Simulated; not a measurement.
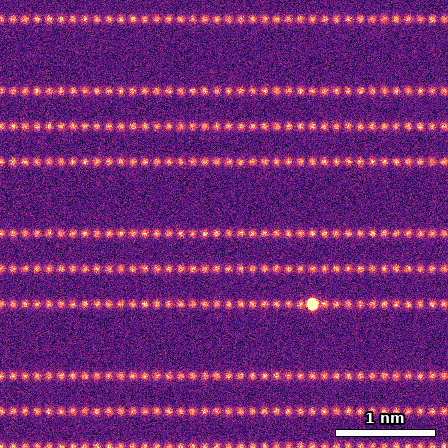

Z-contrast image of C (P6_3/mmc, No. 194) along [210]. Simulation: incoherent imaging, intensity Z^1.8 per atom, probe width 0.62 Å, thin sample. The probe carries 15 % of its weight in a tail 2.5 times as wide. The display is stretched by a gamma of 0.65; percentages refer to the linear signal. Shot noise was added.

The sample is 1 repeat (4.3 Å) thick. One point defect was put into the perfect crystal, without relaxing the atoms around it. Brightness is counted from the darkest point of the image. Host structure: coordinates from a relaxation with DFT PBEsol, scalar-relativistic, plane waves, PAW.

> Where is the defect (in Å from the left and the top edge), and what does its contrast suggest?

At about 32 Å from the left and 31 Å from the top. The column is brighter, which points to a heavier atom. The column holds 2 atoms (C) through the sample, and one C atom is replaced by Ge, so its peak rises to about 1060 % of that of its equals.

Cost: the PBEsol cell relaxation behind this (12 atoms in its input) took 9.2 min of wall time on one thread (processor not recorded). The program was a development build.
